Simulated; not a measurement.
Na

The calculation's input:

```
crystal:
  lattice:
    - [3.794804123, 0.0, 0.0]
    - [-1.8974020615, 3.2863967729, 0.0]
    - [0.0, 0.0, 6.1030356778]
  atoms:
    - { symbol: Na, position: [0.2087136969, 0.6666666667, 0.25] }
    - { symbol: Na, position: [0.7912863031, 0.3333333333, 0.75] }
basis:
  ecutwfc: 520.0
kpoints:
  mp_grid: { grid: [15, 15, 8] }
hamiltonian:
  xc: pbe
scf:
  occupations: { method: gaussian, width: 0.15 }
output:
  forces: true
  stress: true
  eigenvalues: true
  write_density: true
  write_potential: true
  elf: true
  volumetric_format: npy
```

Launched as:

```sh
dft run input.yaml --threads 1 --pin off --max-ram 2048MiB --backend cpu --events-out ev --progress --plain --runs-dir out
```

Below, planes, directions and counts refer to the conventional cell (a = 3.79 Å, b = 6.10 Å, c = 3.79 Å, α = 90.00°, β = 120.00°, γ = 90.00°).

Space group P2₁/m; changed on purpose from its base cell (mode 4 frozen in at -0.467 Å, equal normal strain along x and y +0.0133).

These are results of DFT PBE, scalar-relativistic, plane waves, PAW, not measurements.

Question: What can the converged valence pseudo-density and electron localisation function tell about the bonding?

Answer: Na–Na (3.38 Å): ρ at the midpoint is about 0.03 e/Å³; the ELF is about 0.30 at the midpoint: no localised pair shows between them.

Question: Does the calculation make it a metal, or give it a gap?

Answer: It has no gap at the Fermi level at this level of theory.

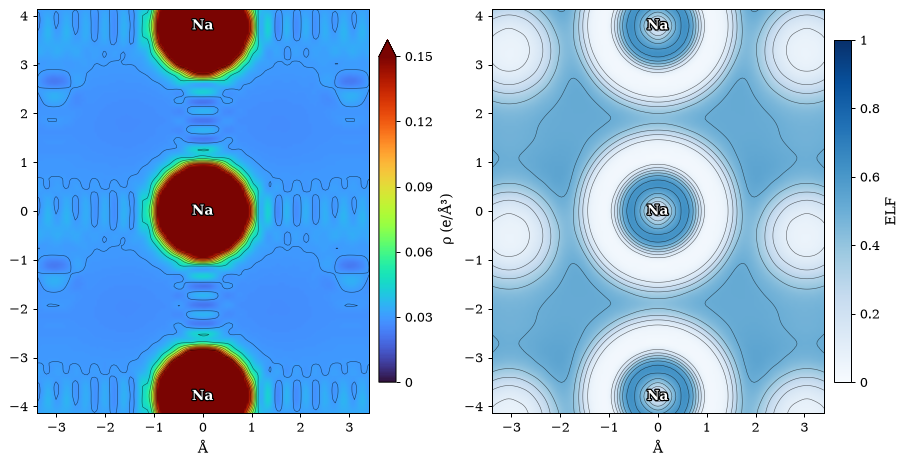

Computed valence pseudo-density and electron localisation function on the (100) plane of the conventional cell, in this order. 

Cost: the PBE single point behind this (2 atoms in its input) took 17 s on one thread of AMD EPYC 9R45 (Zen 5), with a peak memory of 0.87 GiB. The host was shared, so the time is rough. The program was a development build.
